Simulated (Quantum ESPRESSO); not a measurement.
## Run report: K, geometry relaxation (part 2 of 3)

The same run, continued: K (2 atoms in the cell); Kohn-Sham DFT of a periodic cell, revPBE with D3(BJ), SG15 PBE 1.2, no spin polarisation (Quantum ESPRESSO 7.5); cutoff 952.4 eV, 4×4×2 k-mesh, fermi-dirac of 0.2 eV. The structure derives from a Materials Project entry.

Geometry of the input (Å; fractional positions):
```
0.0000  -3.3919  -3.3919
-3.3919  0.0000  -3.3919
3.3919  3.3919  -6.7837
K  0.4986  0.5790  0.4993
K  0.0014  0.9210  0.0007
```

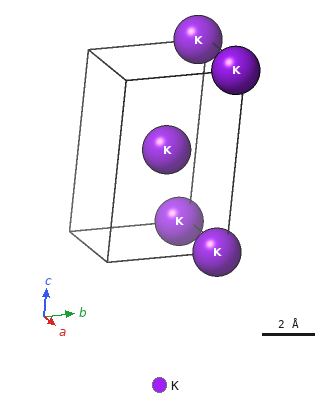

Figure 1. The starting structure (spheres-only view of the cell of the calculation, seen slightly off an axis). An atom can appear more than once, as a periodic image.

Output, continued:
```
   -30.6018 -30.6018 -14.0980 -14.0976 -14.0832 -14.0826 -14.0619 -14.0618
     1.8971   1.8990   3.2093   3.2176   4.2918   4.2925   5.8654

          k = 0.3536 0.3536 0.3536 ( 10428 PWs)   bands (ev):

   -30.6022 -30.6015 -14.1071 -14.1022 -14.0784 -14.0706 -14.0660 -14.0606
     2.0085   2.1444   2.5981   2.9374   4.0624   5.5048   5.6662

          k =-0.3536 0.3536 0.3536 ( 10428 PWs)   bands (ev):

   -30.6028 -30.6009 -14.1136 -14.1037 -14.0755 -14.0696 -14.0623 -14.0602
     2.0043   2.1494   2.5815   2.9551   4.1149   5.1567   5.8616

          k =-0.1768 0.1768-0.1768 ( 10413 PWs)   bands (ev):

   -30.6039 -30.6015 -14.1060 -14.0809 -14.0738 -14.0660 -14.0577 -14.0572
     0.2676   1.8963   3.2303   4.3238   4.3914   5.6396   5.9024

          k = 0.1768-0.1768-0.1768 ( 10413 PWs)   bands (ev):

   -30.6041 -30.6014 -14.1109 -14.0792 -14.0724 -14.0642 -14.0580 -14.0569
     0.2674   1.9029   3.2157   4.3483   4.3764   5.4068   6.0659

          k = 0.0000 0.3536-0.3536 ( 10403 PWs)   bands (ev):

   -30.6036 -30.6019 -14.1025 -14.0779 -14.0763 -14.0638 -14.0624 -14.0587
     0.4862   1.3209   3.8038   4.2074   4.6912   5.3049   5.8165

          k = 0.3536 0.0000-0.3536 ( 10403 PWs)   bands (ev):

   -30.6031 -30.6023 -14.0922 -14.0863 -14.0803 -14.0660 -14.0595 -14.0575
     0.4876   1.3193   3.7952   4.2220   4.7194   5.2054   5.9027

          k = 0.0884 0.4419 0.6187 ( 10420 PWs)   bands (ev):

   -30.6026 -30.6010 -14.1024 -14.0922 -14.0831 -14.0772 -14.0688 -14.0613
     1.4673   2.5406   3.1686   3.4988   3.7955   4.5397   5.0996

          k =-0.6187 0.0884-0.4419 ( 10420 PWs)   bands (ev):

   -30.6029 -30.6008 -14.1073 -14.0930 -14.0818 -14.0729 -14.0703 -14.0597
     1.4674   2.5478   3.1661   3.5160   3.7583   4.5319   5.1312

          k =-0.4419-0.0884-0.6187 ( 10420 PWs)   bands (ev):

   -30.6029 -30.6008 -14.1073 -14.0932 -14.0817 -14.0726 -14.0703 -14.0600
     1.4675   2.5482   3.1637   3.5217   3.7539   4.5355   5.1263

          k =-0.0884 0.6187 0.4419 ( 10420 PWs)   bands (ev):

   -30.6021 -30.6016 -14.0976 -14.0928 -14.0872 -14.0749 -14.0677 -14.0649
     1.4682   2.5362   3.1542   3.5476   3.7609   4.5628   5.0995

          k = 0.4419-0.6187-0.0884 ( 10420 PWs)   bands (ev):

   -30.6021 -30.6016 -14.0981 -14.0930 -14.0868 -14.0745 -14.0677 -14.0651
     1.4683   2.5367   3.1531   3.5509   3.7586   4.5646   5.0971

          k =-0.0000 0.3536 0.3536 ( 10422 PWs)   bands (ev):

   -30.6027 -30.6010 -14.1029 -14.0896 -14.0856 -14.0766 -14.0699 -14.0604
     1.3200   3.0682   3.3213   3.3328   3.7750   4.2579   4.5923

          k =-0.3536 0.0000-0.3536 ( 10422 PWs)   bands (ev):

   -30.6030 -30.6007 -14.1030 -14.0893 -14.0870 -14.0801 -14.0686 -14.0570
     1.3197   3.0712   3.2971   3.3685   3.8335   4.1886   4.5355

          k = 0.1768 0.5303 0.1768 ( 10424 PWs)   bands (ev):

   -30.6024 -30.6012 -14.1049 -14.0939 -14.0819 -14.0723 -14.0682 -14.0639
     1.8948   1.8997   3.1200   3.3463   4.2944   4.3723   5.6808

          k =-0.1768 0.1768-0.5303 ( 10424 PWs)   bands (ev):

   -30.6019 -30.6018 -14.0988 -14.0986 -14.0738 -14.0735 -14.0703 -14.0700
     1.8927   1.8987   3.2120   3.2152   4.3655   4.3679   5.8324

     the Fermi energy is     1.6580 ev

!    total energy              =    -113.77239747 Ry
     estimated scf accuracy    <          1.9E-10 Ry
     smearing contrib. (-TS)   =      -0.01705501 Ry
     internal energy E=F+TS    =    -113.75534246 Ry

     The total energy is F=E-TS. E is the sum of the following terms:
     one-electron contribution =     -78.28000555 Ry
     hartree contribution      =      39.63777112 Ry
     xc contribution           =     -17.22863636 Ry
     ewald contribution        =     -57.85714047 Ry
     DFT-D3 Dispersion         =      -0.02733120 Ry

     convergence has been achieved in   8 iterations

     Forces acting on atoms (cartesian axes, Ry/au):

     atom    1 type  1   force =     0.00131687    0.00006748    0.00105354
     atom    2 type  1   force =    -0.00131687   -0.00006748   -0.00105354

     Total force =     0.002387     Total SCF correction =     0.000036

     BFGS Geometry Optimization
     Energy error            =      5.7E-06 Ry
     Gradient error          =      1.3E-03 Ry/Bohr

     number of scf cycles    =   1
     number of bfgs steps    =   0

     energy             new  =    -113.7723974724 Ry

     new trust radius        =       0.0016877915 bohr
     new conv_thr            =       0.0000000004 Ry

ATOMIC_POSITIONS (crystal)
K                0.4985853749        0.5788128938        0.4993488423
K                0.0014146251        0.9211871062        0.0006511577

     NEW-OLD atomic charge density approx. for the potential

     Self-consistent Calculation

     iteration #  1     ecut=    70.00 Ry     beta= 0.50
     Davidson diagonalization with overlap
     ethr =  1.00E-06,  avg # of iterations =  2.2

     Threshold (ethr) on eigenvalues was too large:
     Diagonalizing with lowered threshold

     Davidson diagonalization with overlap
     ethr =  6.67E-09,  avg # of iterations =  4.1

     total energy              =    -113.77240312 Ry
     estimated scf accuracy    <          2.0E-09 Ry

     iteration #  2     ecut=    70.00 Ry     beta= 0.50
     Davidson diagonalization with overlap
     ethr =  1.10E-11,  avg # of iterations =  5.2

     total energy              =    -113.77240314 Ry
     estimated scf accuracy    <          8.2E-10 Ry

[... 146 further cycles ...]
     iteration # 10     ecut=    70.00 Ry     beta= 0.50
     Davidson diagonalization with overlap
     ethr =  1.02E-13,  avg # of iterations =  2.1

     End of self-consistent calculation

          k = 0.0000 0.0000-0.0000 ( 10371 PWs)   bands (ev):

   -30.5918 -30.5891 -14.0942 -14.0490 -14.0490 -14.0424 -14.0417 -14.0417
    -0.4138   2.0011   2.1501   5.6175   5.6175   5.8310   5.8317

          k =-0.1768-0.1768 0.1768 ( 10402 PWs)   bands (ev):

   -30.5905 -30.5904 -14.0688 -14.0681 -14.0455 -14.0454 -14.0453 -14.0452
     0.2624   0.2683   4.3476   4.3598   5.8762   5.8768   5.8809

          k =-0.2652 0.0884-0.0884 ( 10407 PWs)   bands (ev):

   -30.5905 -30.5886 -14.0839 -14.0674 -14.0627 -14.0527 -14.0475 -14.0474
     0.2109   2.2089   2.9099   4.1139   4.6985   5.6846   5.8645

          k =-0.4419-0.0884 0.0884 ( 10405 PWs)   bands (ev):

   -30.5899 -30.5892 -14.0782 -14.0745 -14.0560 -14.0543 -14.0529 -14.0459
     0.6451   1.0630   4.0403   4.1232   4.6675   5.2234   5.9813

          k = 0.5303-0.1768 0.1768 ( 10424 PWs)   bands (ev):

   -30.5887 -30.5886 -14.0847 -14.0846 -14.0634 -14.0628 -14.0551 -14.0548
     1.8953   1.8956   3.2101   3.2117   4.3294   4.3439   5.9135

          k = 0.3536-0.3536 0.3536 ( 10428 PWs)   bands (ev):

   -30.5891 -30.5882 -14.0936 -14.0908 -14.0613 -14.0609 -14.0496 -14.0490
     2.0013   2.1498   2.5750   2.9520   4.0010   5.6171   5.6174

          k =-0.1768-0.1768-0.1768 ( 10413 PWs)   bands (ev):

   -30.5905 -30.5887 -14.0853 -14.0678 -14.0625 -14.0549 -14.0460 -14.0453
     0.2654   1.8955   3.2108   4.3365   4.3542   5.8761   5.8804

          k =-0.3536-0.3536 0.0000 ( 10403 PWs)   bands (ev):

   -30.5900 -30.5891 -14.0793 -14.0669 -14.0637 -14.0517 -14.0513 -14.0490
     0.4845   1.3179   3.7928   4.2547   4.6654   5.2683   5.9525

          k = 0.6187-0.4419 0.0884 ( 10420 PWs)   bands (ev):

   -30.5890 -30.5884 -14.0823 -14.0819 -14.0699 -14.0607 -14.0584 -14.0522
     1.4657   2.5412   3.1784   3.4830   3.7642   4.5541   5.1564

          k = 0.3536-0.3536 0.0000 ( 10422 PWs)   bands (ev):

   -30.5891 -30.5882 -14.0788 -14.0762 -14.0757 -14.0637 -14.0615 -14.0495
     1.3179   3.0612   3.3335   3.3338   3.7930   4.2548   4.5468

          k = 0.1768-0.5303 0.1768 ( 10424 PWs)   bands (ev):

   -30.5887 -30.5887 -14.0848 -14.0848 -14.0626 -14.0623 -14.0554 -14.0554
     1.8929   1.8981   3.2100   3.2115   4.3360   4.3377   5.9091

          k =-0.0884-0.0884-0.2652 ( 10407 PWs)   bands (ev):

   -30.5905 -30.5886 -14.0839 -14.0674 -14.0627 -14.0527 -14.0475 -14.0474
     0.2109   2.2089   2.9099   4.1139   4.6985   5.6845   5.8658

          k = 0.0884-0.2652-0.0884 ( 10407 PWs)   bands (ev):

   -30.5905 -30.5886 -14.0839 -14.0674 -14.0627 -14.0527 -14.0475 -14.0474
     0.2109   2.2089   2.9099   4.1139   4.6985   5.6847   5.8651

          k = 0.0884 0.0884-0.4419 ( 10405 PWs)   bands (ev):

   -30.5899 -30.5892 -14.0782 -14.0745 -14.0560 -14.0543 -14.0529 -14.0460
     0.6451   1.0630   4.0403   4.1232   4.6675   5.2234   5.9797

          k =-0.0884-0.4419 0.0884 ( 10405 PWs)   bands (ev):

   -30.5899 -30.5892 -14.0782 -14.0745 -14.0560 -14.0543 -14.0529 -14.0459
     0.6451   1.0630   4.0403   4.1233   4.6675   5.2234   5.9808

          k = 0.1768 0.1768 0.5303 ( 10424 PWs)   bands (ev):

   -30.5887 -30.5887 -14.0847 -14.0846 -14.0633 -14.0629 -14.0551 -14.0548
     1.8954   1.8955   3.2106   3.2112   4.3311   4.3422   5.9058

          k =-0.1768 0.5303 0.1768 ( 10424 PWs)   bands (ev):

   -30.5887 -30.5887 -14.0847 -14.0846 -14.0632 -14.0630 -14.0550 -14.0548
     1.8949   1.8960   3.2086   3.2133   4.3344   4.3389   5.9062

          k = 0.3536 0.3536 0.3536 ( 10428 PWs)   bands (ev):

   -30.5891 -30.5882 -14.0936 -14.0908 -14.0613 -14.0609 -14.0496 -14.0490
     2.0013   2.1498   2.5750   2.9520   4.0010   5.6170   5.6175

          k =-0.3536 0.3536 0.3536 ( 10428 PWs)   bands (ev):

   -30.5891 -30.5882 -14.0936 -14.0908 -14.0613 -14.0609 -14.0496 -14.0490
     2.0013   2.1498   2.5750   2.9520   4.0010   5.6171   5.6174

          k =-0.1768 0.1768-0.1768 ( 10413 PWs)   bands (ev):

   -30.5905 -30.5887 -14.0853 -14.0678 -14.0625 -14.0549 -14.0460 -14.0453
     0.2654   1.8955   3.2108   4.3366   4.3541   5.8769   5.8803

          k = 0.1768-0.1768-0.1768 ( 10413 PWs)   bands (ev):

   -30.5905 -30.5887 -14.0853 -14.0678 -14.0625 -14.0549 -14.0460 -14.0453
     0.2654   1.8955   3.2108   4.3364   4.3543   5.8766   5.8816

          k = 0.0000 0.3536-0.3536 ( 10403 PWs)   bands (ev):

   -30.5900 -30.5891 -14.0793 -14.0669 -14.0637 -14.0517 -14.0513 -14.0490
     0.4845   1.3179   3.7928   4.2547   4.6654   5.2683   5.9514

          k = 0.3536 0.0000-0.3536 ( 10403 PWs)   bands (ev):

   -30.5900 -30.5891 -14.0793 -14.0669 -14.0637 -14.0517 -14.0513 -14.0490
     0.4845   1.3179   3.7928   4.2547   4.6654   5.2683   5.9514

          k = 0.0884 0.4419 0.6187 ( 10420 PWs)   bands (ev):

   -30.5890 -30.5884 -14.0822 -14.0819 -14.0699 -14.0607 -14.0584 -14.0522
     1.4657   2.5412   3.1784   3.4830   3.7642   4.5541   5.1564

          k =-0.6187 0.0884-0.4419 ( 10420 PWs)   bands (ev):

   -30.5890 -30.5884 -14.0823 -14.0819 -14.0699 -14.0607 -14.0584 -14.0522
     1.4657   2.5412   3.1783   3.4830   3.7643   4.5541   5.1564

          k =-0.4419-0.0884-0.6187 ( 10420 PWs)   bands (ev):

   -30.5890 -30.5884 -14.0823 -14.0819 -14.0699 -14.0607 -14.0584 -14.0522
     1.4657   2.5412   3.1783   3.4830   3.7642   4.5541   5.1564

          k =-0.0884 0.6187 0.4419 ( 10420 PWs)   bands (ev):

   -30.5890 -30.5884 -14.0822 -14.0819 -14.0699 -14.0607 -14.0584 -14.0522
     1.4657   2.5412   3.1783   3.4830   3.7642   4.5541   5.1564

          k = 0.4419-0.6187-0.0884 ( 10420 PWs)   bands (ev):

   -30.5890 -30.5884 -14.0823 -14.0819 -14.0699 -14.0607 -14.0584 -14.0522
     1.4657   2.5412   3.1783   3.4830   3.7642   4.5542   5.1564

          k =-0.0000 0.3536 0.3536 ( 10422 PWs)   bands (ev):

   -30.5891 -30.5882 -14.0788 -14.0762 -14.0757 -14.0637 -14.0615 -14.0495
     1.3179   3.0613   3.3335   3.3338   3.7930   4.2548   4.5468

          k =-0.3536 0.0000-0.3536 ( 10422 PWs)   bands (ev):

   -30.5891 -30.5882 -14.0788 -14.0762 -14.0757 -14.0637 -14.0615 -14.0495
     1.3179   3.0612   3.3335   3.3338   3.7929   4.2548   4.5468

          k = 0.1768 0.5303 0.1768 ( 10424 PWs)   bands (ev):

   -30.5887 -30.5887 -14.0848 -14.0848 -14.0626 -14.0624 -14.0554 -14.0554
     1.8929   1.8981   3.2092   3.2123   4.3363   4.3374   5.9093

          k =-0.1768 0.1768-0.5303 ( 10424 PWs)   bands (ev):

   -30.5887 -30.5887 -14.0849 -14.0848 -14.0627 -14.0623 -14.0555 -14.0553
     1.8929   1.8981   3.2100   3.2116   4.3355   4.3382   5.9089

     the Fermi energy is     1.6560 ev

!    total energy              =    -113.77372191 Ry
     estimated scf accuracy    <          1.8E-12 Ry
     smearing contrib. (-TS)   =      -0.01706223 Ry
     internal energy E=F+TS    =    -113.75665968 Ry

     The total energy is F=E-TS. E is the sum of the following terms:
     one-electron contribution =     -78.13424215 Ry
     hartree contribution      =      39.57248318 Ry
     xc contribution           =     -17.22853451 Ry
     ewald contribution        =     -57.93898577 Ry
     DFT-D3 Dispersion         =      -0.02738043 Ry

     convergence has been achieved in  10 iterations

     Forces acting on atoms (cartesian axes, Ry/au):

     atom    1 type  1   force =    -0.00012728   -0.00006507    0.00010439
     atom    2 type  1   force =     0.00012728    0.00006507   -0.00010439

     Total force =     0.000250     Total SCF correction =     0.000007
     Energy error            =      1.6E-05 Ry
     Gradient error          =      1.3E-04 Ry/Bohr

     number of scf cycles    =  22
     number of bfgs steps    =  21

     energy             old  =    -113.7737060831 Ry
     energy             new  =    -113.7737219146 Ry

     CASE: energy            _new < energy            _old

     new trust radius        =       0.0087697044 bohr
     new conv_thr            =            4.0E-12 Ry

ATOMIC_POSITIONS (crystal)
K                0.5008638409        0.4994158911        0.4999876930
K               -0.0008638409        1.0005841089        0.0000123070

     NEW-OLD atomic charge density approx. for the potential

     Self-consistent Calculation

     iteration #  1     ecut=    70.00 Ry     beta= 0.50
     Davidson diagonalization with overlap
     ethr =  1.00E-06,  avg # of iterations =  5.0

     Threshold (ethr) on eigenvalues was too large:
     Diagonalizing with lowered threshold

     Davidson diagonalization with overlap
     ethr =  6.46E-09,  avg # of iterations =  2.9

     total energy              =    -113.77372242 Ry
     estimated scf accuracy    <       0.00000127 Ry

     iteration #  2     ecut=    70.00 Ry     beta= 0.50
     Davidson diagonalization with overlap
     ethr =  7.03E-09,  avg # of iterations =  2.1

     total energy              =    -113.77372308 Ry
     estimated scf accuracy    <       0.00000050 Ry

     iteration #  3     ecut=    70.00 Ry     beta= 0.50
     Davidson diagonalization with overlap
     ethr =  2.78E-09,  avg # of iterations =  1.2

     total energy              =    -113.77372335 Ry
     estimated scf accuracy    <          6.0E-09 Ry

     iteration #  4     ecut=    70.00 Ry     beta= 0.50
     Davidson diagonalization with overlap
     ethr =  3.33E-11,  avg # of iterations =  4.2

     total energy              =    -113.77372343 Ry
     estimated scf accuracy    <          1.1E-09 Ry

     iteration #  5     ecut=    70.00 Ry     beta= 0.50
     Davidson diagonalization with overlap
     ethr =  6.26E-12,  avg # of iterations =  3.0

     total energy              =    -113.77372343 Ry
     estimated scf accuracy    <          7.7E-10 Ry

     iteration #  6     ecut=    70.00 Ry     beta= 0.50
     Davidson diagonalization with overlap
     ethr =  4.30E-12,  avg # of iterations =  1.1

     total energy              =    -113.77372343 Ry
     estimated scf accuracy    <          2.7E-10 Ry

     iteration #  7     ecut=    70.00 Ry     beta= 0.50
     Davidson diagonalization with overlap
     ethr =  1.50E-12,  avg # of iterations =  2.0

     total energy              =    -113.77372343 Ry
     estimated scf accuracy    <          4.6E-12 Ry

     iteration #  8     ecut=    70.00 Ry     beta= 0.50
     Davidson diagonalization with overlap
     ethr =  1.00E-13,  avg # of iterations =  3.1

     total energy              =    -113.77372343 Ry
     estimated scf accuracy    <          6.2E-12 Ry

     iteration #  9     ecut=    70.00 Ry     beta= 0.50
     Davidson diagonalization with overlap
     ethr =  1.00E-13,  avg # of iterations =  1.0

     End of self-consistent calculation

          k = 0.0000 0.0000-0.0000 ( 10371 PWs)   bands (ev):

   -30.5918 -30.5891 -14.0942 -14.0490 -14.0490 -14.0424 -14.0417 -14.0417
    -0.4138   2.0011   2.1500   5.6175   5.6175   5.8309   5.8317

          k =-0.1768-0.1768 0.1768 ( 10402 PWs)   bands (ev):
```

The revPBE+D3(BJ) relaxation behind this (2 atoms in its input) needed 18 min on one thread of Intel Xeon Platinum 8488C (Sapphire Rapids). Launch command: `OMP_NUM_THREADS=1 pw.x -in pw.in > pw.out`. The host was shared with other jobs.
